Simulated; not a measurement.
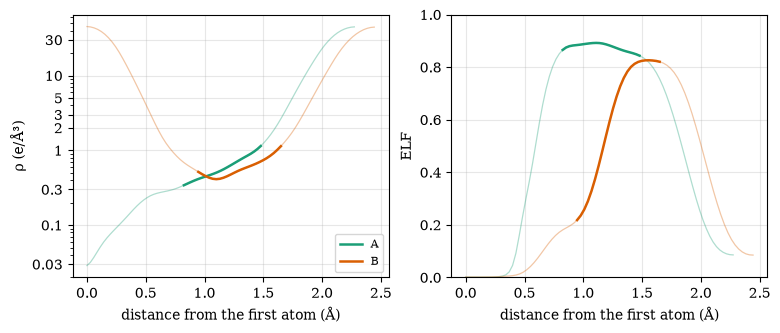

Figure. BeZn$_{15}$Se$_{16}$ (cell with a defect). Valence electron density and ELF along straight lines between neighbouring atoms. Thin, pale parts lie inside the atomic spheres.

All numbers below come from DFT PBEsol, scalar-relativistic, plane waves, PAW.

The density is the valence pseudo-density of a PAW calculation; it isn't the true density close to the nuclei.

> Which curve belongs to which contact (Be–Se and Zn–Se)? The first atom named is at distance zero.

Curve A: Be–Se (2.27 Å): ρ at the midpoint is about 0.53 e/Å³; the ELF peaks at about 0.90 between the atoms: a shared but strongly polarised pair. Curve B: Zn–Se (2.44 Å): the density is about 0.47 e/Å³ at the midpoint, with its minimum of 0.41 e/Å³ about 1.1 Å from Zn; the ELF is about 0.60 at the midpoint.

Time and hardware: the PBEsol relaxation behind this (32 atoms in its input) took 39 s (wall time) on 8 threads of Arm Neoverse V1, with a peak memory of 2.2 GiB. The host was shared, so the time is rough. The program was a development build.
